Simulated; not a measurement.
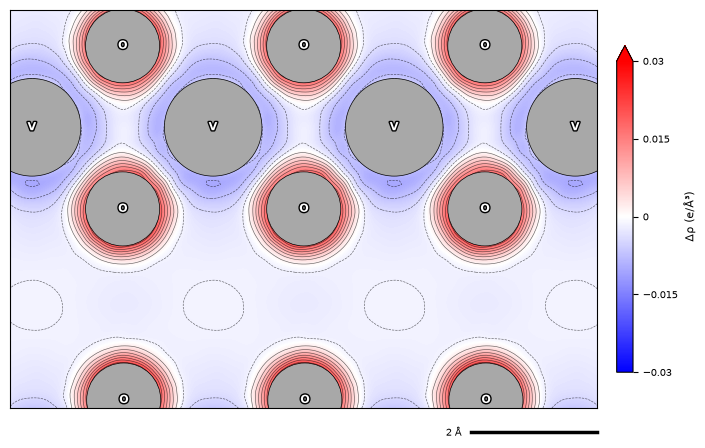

VO$_{2}$. Difference of the valence pseudo-densities of two functionals at the same geometry, on the (101) plane of the calculation cell: one of LDA and PBE less the other.

Both computed with an electronic-structure code (plane waves, PAW), on the same k-point mesh. Grey discs cover the atomic cores.

```xyz
3
Lattice="2.4860 -1.4356 -0.0270 2.4860 1.4356 -0.0270 -1.5881 0.0000 4.5572" Properties=species:S:1:pos:R:3 pbc="T T T"
V     0.0000    0.0000    0.0000
O     3.3257    0.0000    0.9598
O     0.0582    0.0000    3.5434
```

**Which was subtracted from which, and what does the map show?**

It is PBE less LDA. Against LDA, PBE gives less density around V (−0.006 e/Å³ on average at 1.1 Å from the nucleus), more density around O (+0.008 e/Å³ on average at 0.7 Å from the nucleus) and a change of −0.006 e/Å³ at the midpoint of V–O.

Timing: of two timed runs behind this (inputs of 3 atoms), the shorter took 3.8 min of wall time and the longer 10 min, on one thread of Arm Neoverse V2 or Intel Xeon at 2.5 GHz (Skylake/Cascade Lake). The hosts were shared with other jobs. The program was a development build.
